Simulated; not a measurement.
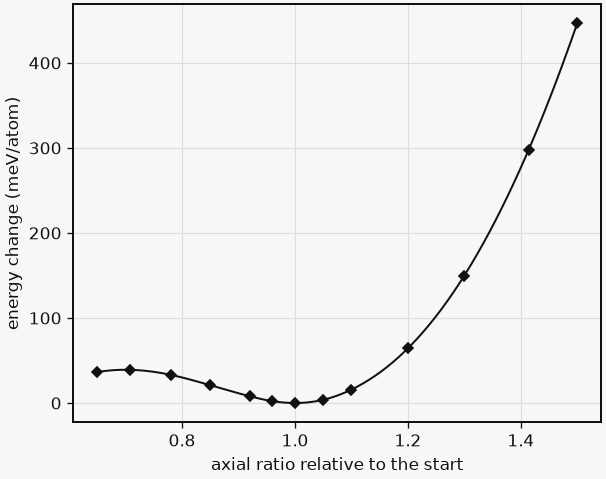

Plotted: energy change against relative axial ratio.

Computed with an electronic-structure code: deformation of a crystal at fixed volume, lengths along the axis scaled against those across it, fractional coordinates fixed, by plane-wave density functional theory with PAW datasets, free energies less that of the undisturbed cell, pressure positive in compression; scalar-relativistic. Level: PBEsol, no spin polarisation.

Q: For which of these solids was it computed?
A. GaP, P6_3mc (No. 186), 20.2 Å³/atom, path axial
B. AlN, F-43m (No. 216), 10.4 Å³/atom, path trigonal
C. Ag, Fm-3m (No. 225), 17.1 Å³/atom, path tetragonal

A: C, Ag: energy change from 0 meV/atom to 447 meV/atom. The others give: GaP, energy change from 0 meV/atom to 487 meV/atom; AlN, energy change from 0 meV/atom to 7538 meV/atom.

For Ag, limits of the calculation: reference crystal is not relaxed.

For AlN, limits of the calculation: atoms far too close at some points of the scan; gap closes along the scan on a mesh chosen for the insulator; no spin polarisation, a magnetic state may lie lower; reference crystal is not relaxed.

For GaP, limits of the calculation: gap closes along the scan on a mesh chosen for the insulator; reference crystal is not relaxed; the atomic fractions, and in a volume scan the shape, are frozen while scaling, which makes layered, chain and framework solids too stiff.

Timing: 33 of the runs behind this (PBEsol single point) needed 2.3 to 22 s of wall time each (median 5 s), on one thread of AMD EPYC 9R14 (Zen 4) or Intel Xeon at 2.7 GHz. Launch command: `dft run input.yaml --threads 1 --pin off --max-ram 2560MiB --backend cpu --events-out ev --progress --plain --runs-dir out`. The hosts were shared, and the program was a development build.
